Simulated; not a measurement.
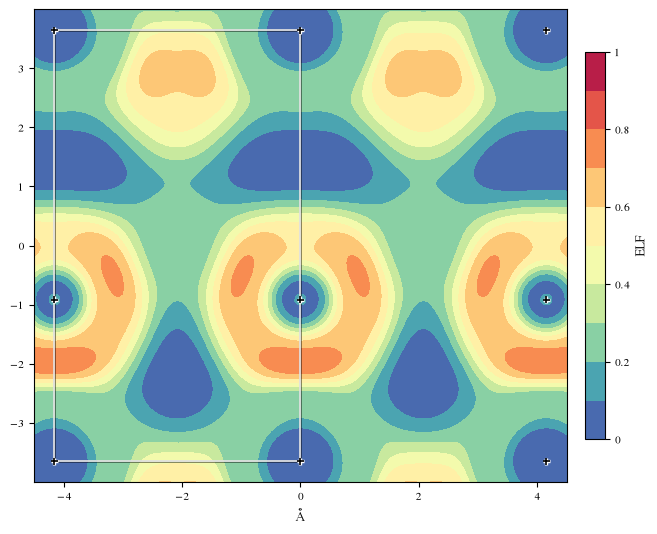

The electron localisation function on a plane through atoms (crosses mark nuclei in the plane).

Level of theory: DFT PBE, scalar-relativistic, plane waves, PAW.

Candidates:
A. InAs, a = 4.16 Å, b = 4.16 Å, c = 7.29 Å, α = 90.00°, β = 90.00°, γ = 120.00°. Space group P6₃mc; a point of a scan over the structure, not its minimum; a structure from a database of computed crystals, not necessarily the ambient phase; not relaxed (largest force 0.6 eV/Å); computed pressure about 5 GPa in this cell; PAW files of the earlier set (soft_1).
B. ZnO, a = 3.28 Å, b = 3.28 Å, c = 10.59 Å, α = 90.00°, β = 90.00°, γ = 60.00°. Space group P6₃mc; PAW files of the earlier set (soft_1).

Question: Which candidate gave the map?

Answer: Candidate A: InAs on the (100) plane of the conventional cell, which holds In and As. In–As (2.73 Å): the ELF peaks at about 0.75 between the atoms.

Of two timed runs behind this (PBE single point; inputs of 4 to 8 atoms), the shorter needed 19 s of wall time and the longer 35 s, on 2 threads of Arm Neoverse N1. The hosts were shared, so the times are rough. The program was a development build.
